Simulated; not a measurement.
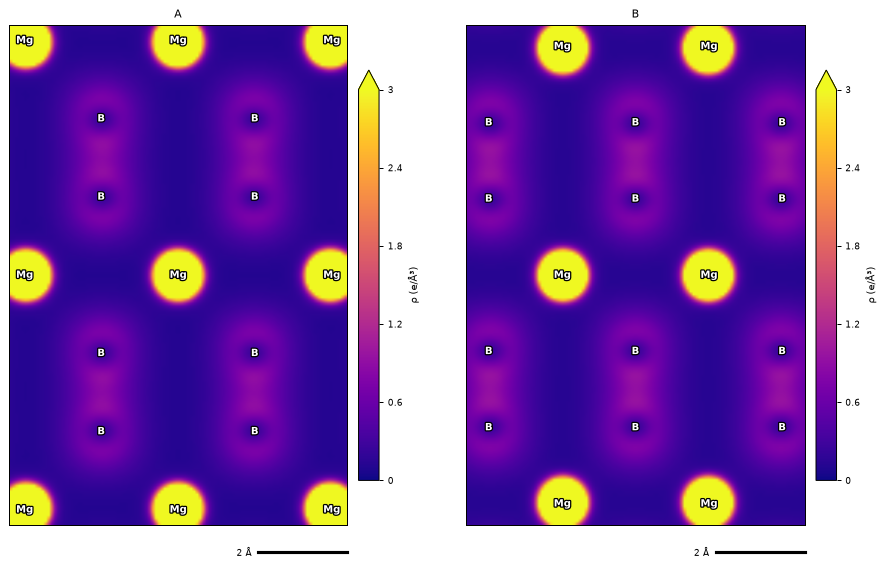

MgB₂. The valence charge density (pseudo) of two cells that differ in size and shape, on the (110) plane of each (indices in the axes of the calculation cell), at one length scale and on one colour scale; one has 8.3 and the other 9.2 Å³ an atom.

Computed with DFT PBEsol, scalar-relativistic, plane waves, PAW.

The density is the valence pseudo-density of a PAW calculation; it isn't the true density close to the nuclei.

The larger cell:

```
CELL_PARAMETERS angstrom
3.03989 0.00000 0.00000
-1.51995 2.63262 0.00000
0.00000 0.00000 3.44582
ATOMIC_POSITIONS crystal
Mg 0.00000 0.00000 0.00000
B 0.33333 0.66667 0.50000
B 0.66667 0.33333 0.50000
```

The smaller cell: a = 2.963 Å, b = 2.963 Å, c = 3.291 Å, α = 90.00°, β = 90.00°, γ = 120.00°.

Q: Which panel shows the smaller cell, and what does the compression change?

A: Panel B is the smaller cell, by 9 % in volume. From the larger cell to the smaller, the shortest Mg–B contact goes from 2.46 to 2.37 Å, and the density at its midpoint from 0.23 to 0.26 e/Å³; B–B goes from 1.76 to 1.71 Å, and the density at its midpoint from 0.85 to 0.92 e/Å³; the pressure goes from 4.7 to 24 GPa.

Run times: of two timed runs behind this (PBEsol fixed-volume relaxation; inputs of 3 atoms), the shorter took 12 s of wall time and the longer 38 s, on one thread of Intel Xeon at 2.5 GHz (Skylake/Cascade Lake) or virtual AMD Turin (Zen 5). The hosts were shared with other jobs. The program was a development build.
